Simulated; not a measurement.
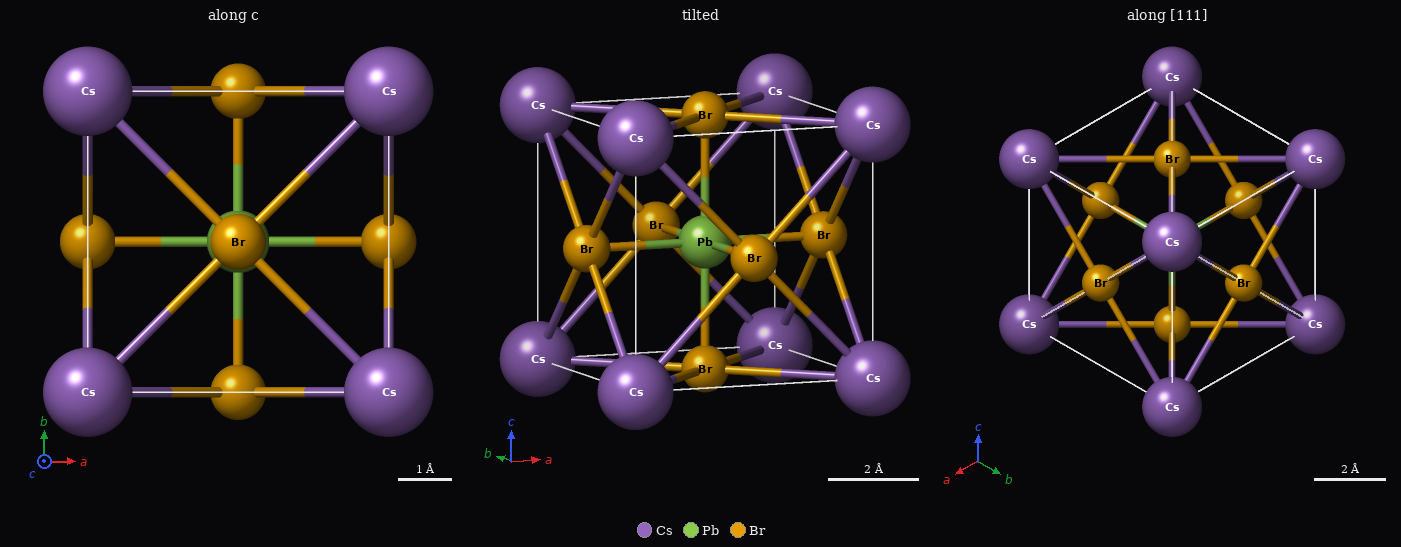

The figure gives a ball-and-stick picture of the atoms, viewed along the c axis, slightly off an axis and along [111]. The wireframe shows the conventional unit cell.

Read off the composition.

CsPbBr3. The cell holds 1 Cs, 1 Pb, 3 Br, counting shared atoms by their share.

Which space group does it belong to?

Pm-3m (No. 221), with Cs on 1a, Pb on 1b and Br on 3c.

What structure family is shown?

Cubic perovskite.

Provenance: a structure based on an entry of the Crystallography Open Database. The cell was then strained or its atoms displaced on purpose. The program was used for an electronic-structure calculation on it.

The PBE single point behind this (5 atoms in its input) needed 1.8 s of wall time on one thread of AMD EPYC 9R45 (Zen 5), with a peak memory of 0.5 GiB. The host was shared, so the time is rough. The program was a development build.
